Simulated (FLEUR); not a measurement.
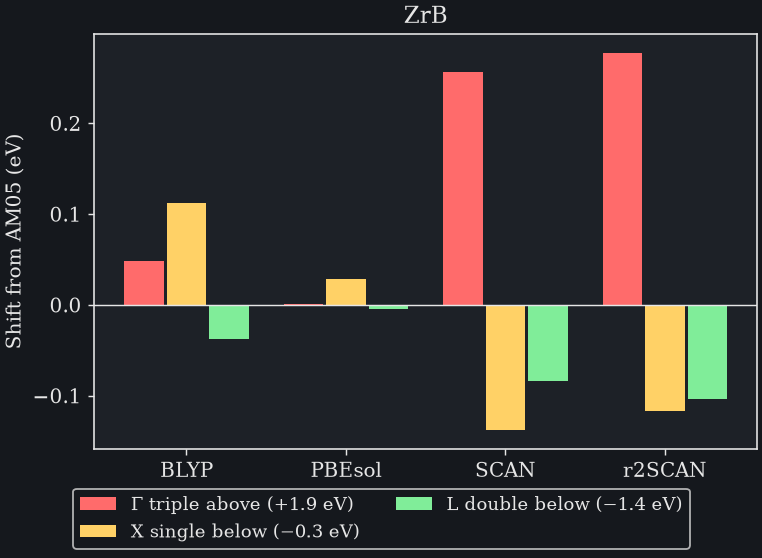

Levels near the Fermi level of rocksalt ZrB, space group Fm-3m, 2 atoms in the primitive cell (cubic a = 4.650 Å), a metal, by five methods on one cell, as shifts from AM05. Each level is counted from the Fermi level of its run and named by k point, degeneracy (spin aside) and side; the legend gives its AM05 energy.

Which method departs most from AM05, and how?

r2SCAN (and SCAN nearly alike): it moves Γ triple above by +0.28 eV, X single below by −0.12 eV and L double below by −0.10 eV.

| method | Γ triple above (eV) | X single below (eV) | L double below (eV) |
| --- | --- | --- | --- |
| AM05 | 1.90 | −0.30 | −1.40 |
| BLYP | 1.95 | −0.19 | −1.44 |
| PBEsol | 1.90 | −0.28 | −1.41 |
| SCAN | 2.16 | −0.44 | −1.49 |
| r2SCAN | 2.18 | −0.42 | −1.50 |

Settings. AM05: all-electron, 10×10×10 k mesh, Fermi-Dirac smearing of 0.05 eV (FLEUR MaX-R8.1 (later development tree)). BLYP: all-electron, 10×10×10 k mesh, Fermi-Dirac smearing of 0.05 eV (FLEUR MaX-R8.1 (later development tree)). PBEsol: all-electron, 10×10×10 k mesh, Fermi-Dirac smearing of 0.05 eV (FLEUR). SCAN: all-electron, 10×10×10 k mesh, Fermi-Dirac smearing of 0.05 eV (FLEUR MaX-R8.1 (later development tree)). r2SCAN: all-electron, 10×10×10 k mesh, Fermi-Dirac smearing of 0.05 eV (FLEUR MaX-R8.1 (later development tree)). No run carries moments or holds spin-orbit coupling.

SCAN and r2SCAN: the meta-GGA is that of a development version, with a GGA for the radial functions and cores and without core tails. The Fermi levels are those of this mesh and smearing.

Wall time of the runs with 2 atoms in the input: AM05 band structure, 25 s; PBEsol band structure, 25 s; BLYP band structure, 27 s; r2SCAN band structure, 31 s; SCAN band structure, 45 s. They ran on one thread of various Arm Neoverse and Intel Xeon processors. Launch command: `inpgen -f crystal.txt -profile fastHighL; fleur_MPI; fleur_MPI (bands)`. This isn't a like-for-like benchmark. The hosts were shared with other jobs, which can slow a run.
